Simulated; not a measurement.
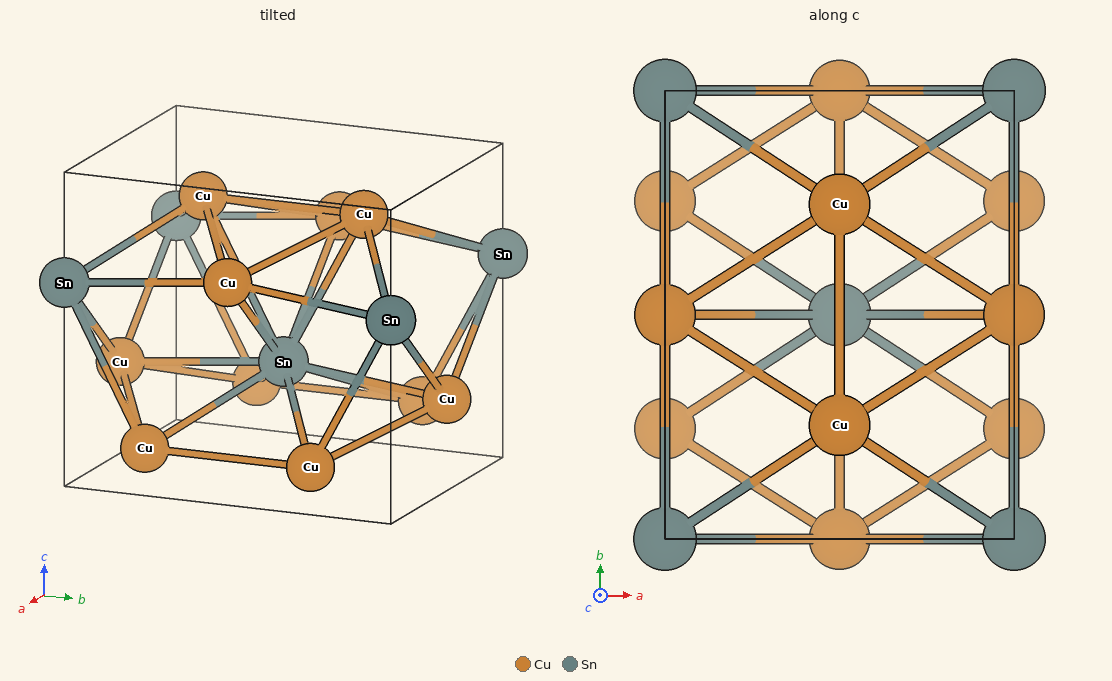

This ball-and-stick model is shown slightly off an axis and along the c axis. One conventional unit cell is framed, with atoms on its boundary repeated.

Question: Determine the stoichiometry.

Answer: Cu3Sn. The cell holds 6 Cu, 2 Sn, counting shared atoms by their share.

Question: Which of the Bravais lattices applies?

Answer: Primitive orthorhombic.

Question: How far does the bonding extend?

Answer: The bonds build a three-dimensional framework.

The initial geometry was a structure as deposited in the Crystallography Open Database. It was relaxed with DFT PBEsol, scalar-relativistic, plane waves, PAW under a constraint or pressure on the cell, so some stress remains.

The PBEsol cell relaxation behind this (8 atoms in its input) needed 2.4 min of wall time on 2 threads of Intel Xeon 6975P-C (Granite Rapids), with a peak memory of 1.1 GiB. The host was shared with other jobs. The program was a development build.
